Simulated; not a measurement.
Given this structure:

```cif
data_structure
_symmetry_space_group_name_H-M 'P n n m'
_symmetry_Int_Tables_number 58
_cell_length_a 5.7957
_cell_length_b 6.2730
_cell_length_c 2.9981
_cell_angle_alpha 90.000
_cell_angle_beta 90.000
_cell_angle_gamma 90.000
_cell_volume 109.00
loop_
_atom_site_label
_atom_site_type_symbol
_atom_site_symmetry_multiplicity
_atom_site_Wyckoff_symbol
_atom_site_fract_x
_atom_site_fract_y
_atom_site_fract_z
_atom_site_occupancy
Ge1 Ge 4 g 0.16929 0.62766 0.00000 1
Pt1 Pt 2 a 0.00000 0.00000 0.00000 1
```

What crystal do these data define?

The stoichiometry is Ge₂Pt. The structure has Pnnm (No. 58) symmetry and a primitive orthorhombic lattice. The cell holds 6 atoms (4 Ge, 2 Pt), Z = 2. Around each Ge lie three Pt and one Ge (2.53 to 2.56 Å to Pt, 2.53 Å to Ge). The neighbours of Pt are six Ge in a distorted octahedral arrangement at 2.53 to 2.56 Å. The bonds build a three-dimensional framework.

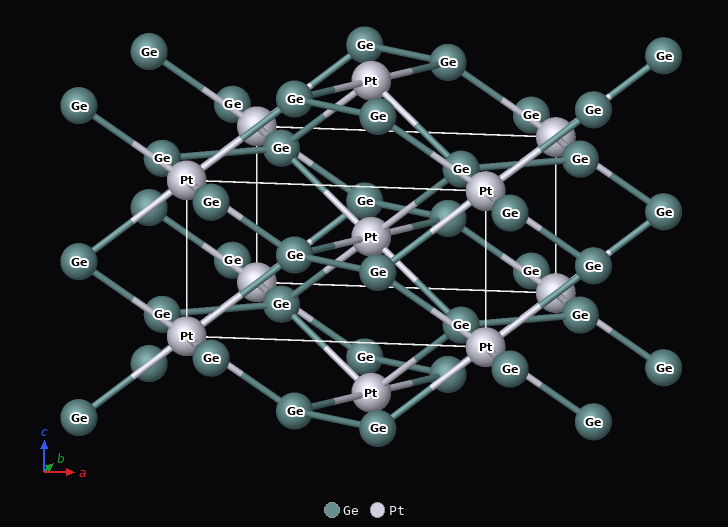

We look at a ball-and-stick model of the crystal slightly off an axis. The lines enclose the conventional unit cell; boundary atoms appear with their images. Bonds that leave the box are completed with the atoms at their other ends.

Its origin is a structure as deposited in the Crystallography Open Database. The cell was then strained or its atoms displaced on purpose. An electronic-structure calculation with the program was run on it.

Cost: the PBE single point behind this (6 atoms in its input) took 23 s of wall time on one thread of AMD EPYC 9R45 (Zen 5), with a peak memory of 1.1 GiB. The command was `dft run input.yaml --threads 1 --pin off --max-ram 2560MiB --backend cpu --events-out ev --progress --plain --runs-dir out`. The host was shared with other jobs. The program was a development build.
